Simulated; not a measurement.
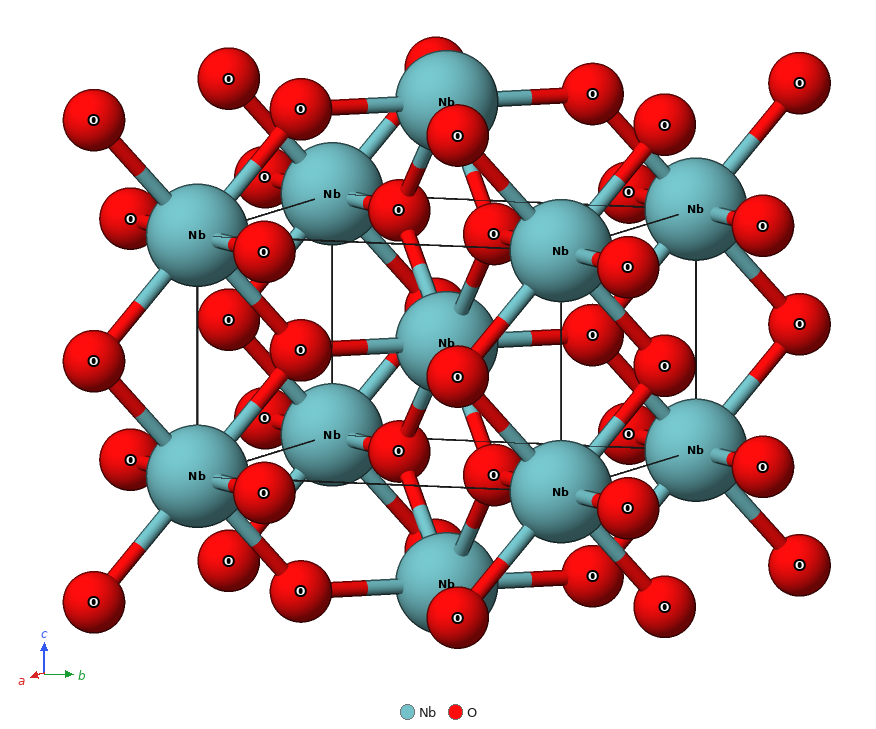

Shown here is a ball-and-stick view of the crystal, taken slightly off an axis. The wireframe shows the conventional unit cell. Bonds that leave the box are completed with the atoms at their other ends.

Connected in the drawing: Nb–O up to 2.53 Å (cut-off distances).

The composition is NbO₂.

Question: To which structure type does it belong?

Answer: Rutile.

Question: What is the coordination of O?

Answer: Three Nb.

Question: Describe the bonded network.

Answer: The bonds build a three-dimensional framework.

The initial geometry was a structure based on an entry of the Crystallography Open Database. Earlier steps of the study may have refined or changed the cell and positions. It was run through an electronic-structure code as a DFT input.

At this level of theory the cell isn't at rest (stretched, at -4 GPa), so its distances can differ from those at equilibrium, the more so the softer the solid.

The PBEsol single point behind this (6 atoms in its input) needed 0.58 s of wall time on 4 threads of Intel Xeon 6975P-C (Granite Rapids), with a peak memory of 0.4 GiB. The host was shared, so the time is rough. The program was a development build.
